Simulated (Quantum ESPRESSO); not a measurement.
## Energy of BeS along an even scaling of the cell

System: BeS (F-43m, 2 atoms in the cell).
Method: Kohn-Sham DFT of a periodic cell, LDA, GBRV 1.5 LDA, no spin polarisation (Quantum ESPRESSO 7.5).

The 7 runs differ only in the geometry, by an even scaling of the cell at fixed fractional positions. The structure derives from an entry of the Crystallography Open Database.

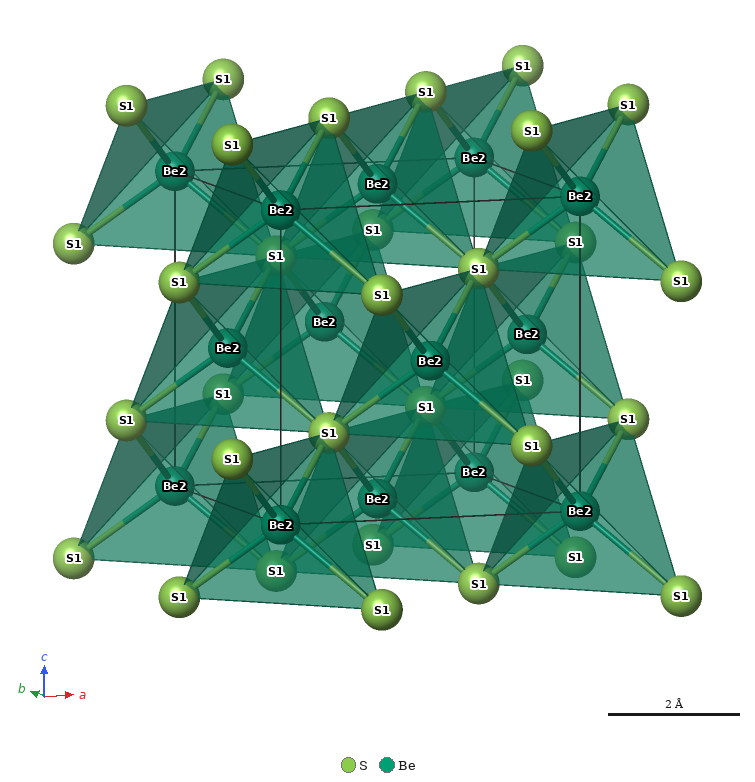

Figure 1. The structure of run 4 (polyhedral view of the cell 4 times as large as that of the calculation, set on its symmetry axes, seen slightly off an axis; polyhedra are completed across the faces of the cell; atoms are numbered from 1 in the order of the input). An atom can appear more than once, as a periodic image.

**Input of run 4**
```
&CONTROL
  calculation = 'scf'
  prefix = 'pwscf'
  outdir = './tmp'
  pseudo_dir = './pseudo'
  tstress = .true.
  disk_io = 'nowf'
/
&SYSTEM
  ibrav = 0
  nat = 2
  ntyp = 2
  ecutwfc = 45
  ecutrho = 360
  nbnd = 10
  occupations = 'smearing'
  smearing = 'fd'
  degauss = 0.00367493
/
&ELECTRONS
  conv_thr = 4d-10
  electron_maxstep = 120
  mixing_beta = 0.5
/
ATOMIC_SPECIES
S     32.0600 s_lda_v1.4.uspp.F.UPF
Be     9.0122 be_lda_v1.4.uspp.F.UPF
CELL_PARAMETERS angstrom
   0.0000000000    2.4250000000    2.4250000000
   2.4250000000    0.0000000000    2.4250000000
   2.4250000000    2.4250000000    0.0000000000
ATOMIC_POSITIONS crystal
S      0.7500000000    0.7500000000    0.7500000000
Be     0.0000000000    0.0000000000    0.0000000000
K_POINTS automatic
9 9 9 0 0 0
```

Command:
```bash
OMP_NUM_THREADS=1 mpirun -n 2 pw.x -nk 2 -in pw.in > pw.out
```

Run 2 differs from it as follows:
```diff
-   0.0000000000    2.4250000000    2.4250000000
-   2.4250000000    0.0000000000    2.4250000000
-   2.4250000000    2.4250000000    0.0000000000
+   0.0000000000    2.3922257121    2.3922257121
+   2.3922257121    0.0000000000    2.3922257121
+   2.3922257121    2.3922257121    0.0000000000
```

**Results, with one run withheld**

```tsv
run	volume per atom (Å³)	free energy per atom, from the lowest run given (meV)	pressure (GPa)	gap on the mesh (eV)
1	13.405	3.06	3.08	2.86
2	13.690	?	?	?
3	13.975	0.00	−1.30	2.95
4	14.261	3.96	−3.19	2.99
5	14.546	11.12	−4.90	3.03
6	14.831	21.20	−6.45	3.07
7	15.116	33.86	−7.86	3.10
```

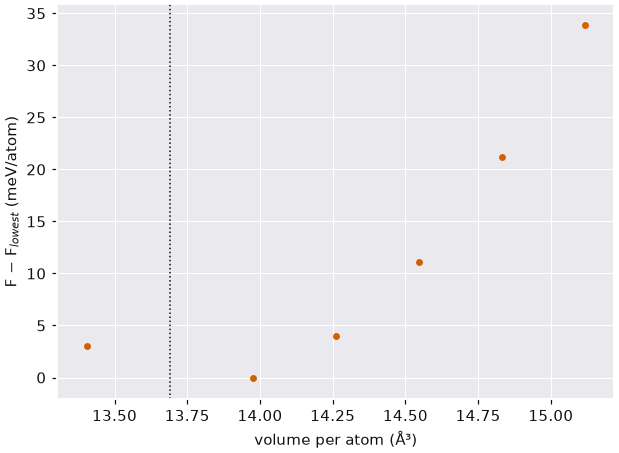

Figure 2. Free energy per atom of the runs given; the dotted line marks run 2.

What should run 2 give?

A cubic polynomial in V^(−2/3) (the Birch–Murnaghan form), fitted to the 6 runs given, misses them by at most 0.01 meV per atom. With x = V^(−2/3) − 0.16944 Å⁻², it reads F = 5.5898 − 2878.8 x + 3.2971e+05 x² − 1.4181e+05 x³ (meV per atom). At run 2 it gives −0.43 meV per atom, and the run itself gives −0.42. The slope of the fit gives a pressure −dF/dV of 0.83 GPa there, and the run prints 0.78 GPa. The fit has its minimum at 13.799 Å³ per atom, where V d²F/dV² gives 102 GPa: the bulk modulus at this level, since symmetry fixes the shape and the positions. The gap on the mesh goes, without turning, from 2.86 eV in run 1 to 3.10 eV in run 7; run 2 has 2.91 eV. These are gaps of this functional on this mesh, which can miss the band edges; they aren't the measured gap.

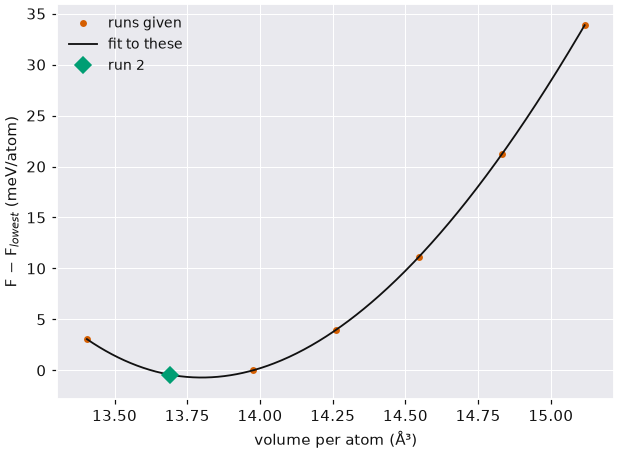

Figure 3. The fit and the withheld run.

**Some lines of the output (run 2)**
```
[...]
     unit-cell volume          =     184.7707 (a.u.)^3
     number of k points=    35  Fermi-Dirac smearing, width (Ry)=  0.0037
     total energy              =     -52.24956608 Ry
     total energy              =     -52.24947474 Ry
     total energy              =     -52.24998366 Ry
     total energy              =     -52.25002254 Ry
     total energy              =     -52.25002403 Ry
     total energy              =     -52.25002507 Ry
     the Fermi energy is     7.5394 ev
!    total energy              =     -52.25002507 Ry
     The total energy is F=E-TS. E is the sum of the following terms:
     Computing stress (Cartesian axis) and pressure
          total   stress  (Ry/bohr**3)                   (kbar)     P=        7.84
```

Cost: 7 timed runs behind this (LDA single point; inputs of 2 atoms) took 4.4 to 6.6 s of wall time each (median 5.5 s), on 2 MPI ranks of Intel Xeon 6975P-C (Granite Rapids). The hosts were shared with other jobs, which can slow a run.
